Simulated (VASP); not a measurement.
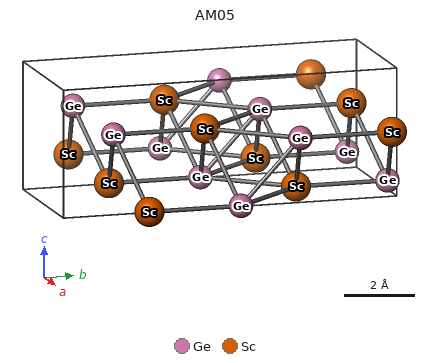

A crystal of ScGe (set up in Cmcm), relaxed (cell and atoms) with several functionals. The picture shows the result with AM05. Style: ball-and-stick. Shown: the conventional cell (2 times the calculation's cell), repeated 2 × 1 × 1 with one cell outlined, slightly off an axis. Lengths and directions refer to the drawn axes.

Computed with VASP 6.6.1: VASP PAW PBE potentials, recommended; VASP PAW LDA potentials, recommended (each functional with its own set). Set-up: plane-wave cutoff 600 eV; k-point mesh 5 × 5 × 5; occupations fermi-dirac; smearing width 0.05 eV; no spin polarisation.

```tsv
functional	volume (Å³/atom)	a (Å)	b (Å)	c (Å)
AM05	18.588	3.965	9.992	3.753
RPBE	19.895	4.057	10.221	3.839
revPBE	?	?	?	?
r2SCAN	19.130	4.009	10.086	3.785
BLYP	20.201	4.056	10.272	3.879
PW91	19.327	4.014	10.120	3.806
PBEsol	18.600	3.963	9.994	3.757
LDA	18.048	3.922	9.891	3.721
PBE	19.348	4.017	10.125	3.806
```

Question: Estimate the missing row from the others, and compare with the calculation.

Answer: With revPBE the volume falls between PBE (19.348) and RPBE (19.895). The calculation gives 19.748 Å³/atom (a = 4.046 Å, b = 10.197 Å, c = 3.830 Å). In order of volume: LDA < AM05 < PBEsol < r2SCAN < PW91 < PBE < revPBE < RPBE < BLYP; the spread is 11.9 %.

Run times: 9 timed runs behind this (inputs of 4 atoms) took 10 to 23 min of wall time each (median 11 min), on one MPI rank of Intel Xeon Platinum 8259CL (Skylake/Cascade Lake). Among them: PBEsol cell relaxation, 10 min; revPBE cell relaxation, 11 min; AM05 cell relaxation, 12 min; r2SCAN cell relaxation, 23 min. Each time covers all that its run computed. The hosts were shared, so the times are rough.
